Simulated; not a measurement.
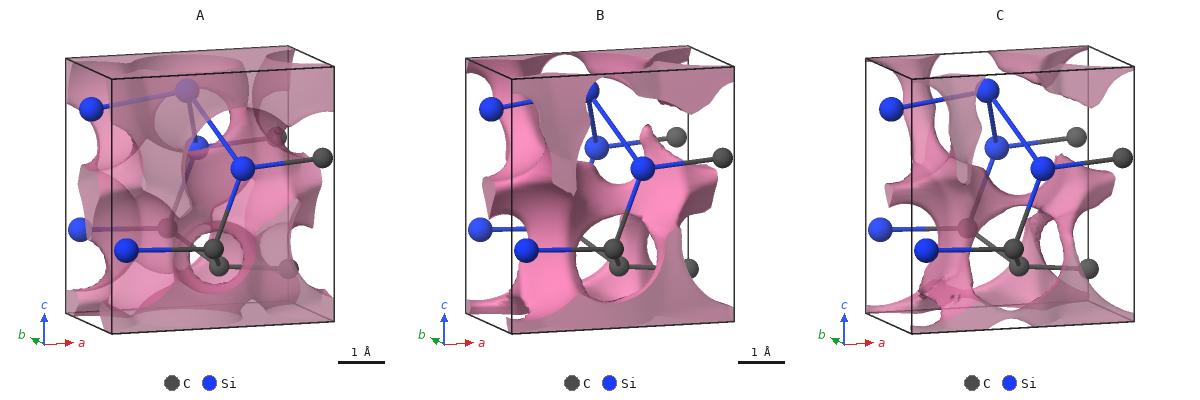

Three surfaces of the space that a probe's centre can reach in SiC (Pm, No. 6), computed for probe radii of 0.25, 0.45, 0.55 Å, in shuffled order. Pale faces close the region where the drawn box cuts it.

Atoms are hard spheres with covalent radii (Cordero): C 0.76 Å, Si 1.11 Å.

Source of the atomic positions: coordinates from a relaxation with DFT PBE, scalar-relativistic, plane waves, PAW.

```xyz
8
Lattice="5.1757 0.0000 0.0000 0.0000 2.9736 0.0000 -0.0164 0.0000 5.6550" Properties=species:S:1:pos:R:3 pbc="T T T"
C     4.8970    0.0000    3.6452
C     4.6472    1.4868    0.9665
C     2.3646    0.0000    1.7610
Si    2.2761    1.4868    5.0453
Si    3.0406    0.0000    3.5060
C     3.0298    1.4868    1.1114
Si    0.3348    0.0000    1.8330
Si    0.0474    1.4868    4.7514
```

Which panel belongs to which radius, and what does each show?

A: 0.25 Å, a three-dimensional network, 38 % of the volume. B: 0.45 Å, a three-dimensional network, 18 % of the volume. C: 0.55 Å, a three-dimensional network, 10 % of the volume. The larger the probe, the smaller the space left to it.

Timing: the PBE cell relaxation behind this (8 atoms in its input) took 8 min on one thread of Intel Xeon Platinum 8375C (Ice Lake), with a peak memory of 0.76 GiB. The command was `dft run input.yaml --threads 1 --pin off --max-ram 2560MiB --backend cpu --events-out ev --progress --plain --runs-dir out`. The host was shared, and the program was a development build.
